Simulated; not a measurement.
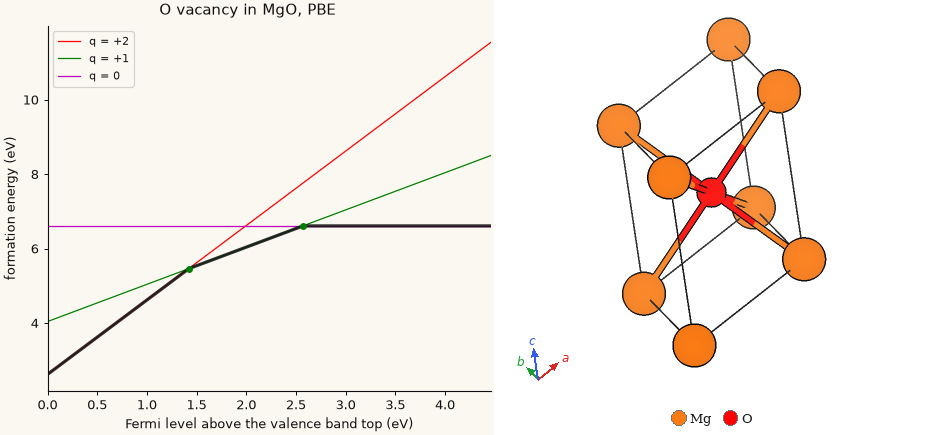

Formation energy of each charge state against the Fermi level for O vacancy in MgO. The thick line follows the lowest charge state; the axis spans the host's computed gap. The cell is drawn beside the plot.

The stable charge changes at 1.42 eV (+2/+1) and 2.57 eV (+1/0) above the valence band top. Of the charges run, the lowest is +2 at the valence band top, +1 at mid-gap and 0 at the conduction band bottom, 4.46 eV higher. With the Fermi level at mid-gap the formation energy is 6.3 eV against the elements' standard states.

Method: plane-wave DFT with PAW datasets, no spin-orbit coupling: charge states of a defect in a supercell, each relaxed, energies with the Fermi level at the host's valence band top, point-charge and alignment terms added, levels over that top; states with a carrier in a band of the host get no energy and no level, and a charge is named only where none of them lies lower; host gap over the whole zone. Level: PBE.

- host atoms in supercell: 32
- wave cutoff: 420 eV
- k mesh: 2×2×2
- k shift: (0.5, 0.5, 0.5) (mesh steps)
- xc grid: 2
- gaussian smearing: 0.02 eV
- start displacement: 0.03 Å
- electrons started on: no chosen atoms
- host gap: 4.462 eV

Cell as given: a = 3.008 Å, b = 3.008 Å, c = 3.008 Å, α = 60.00°, β = 60.00°, γ = 60.00°; 2 atoms.

Caveats: net starting moment lost; potential alignment in doubt; random start near the defect, other minima possible; small supercell.

Wall-clock times: PBE single point (32 atoms), 1.6 s; PBE relaxation (3 runs, 31 atoms), 38 to 41 s each. They ran on 8 threads of Arm Neoverse V2. Launch command: `dft run input.yaml --threads 8 --pin off --max-ram 16384MiB --backend cpu --events-out ev --progress --plain --runs-dir out`. The times give a sense of scale, and aren't a controlled comparison. The machines were shared with other jobs. The program was a development build.
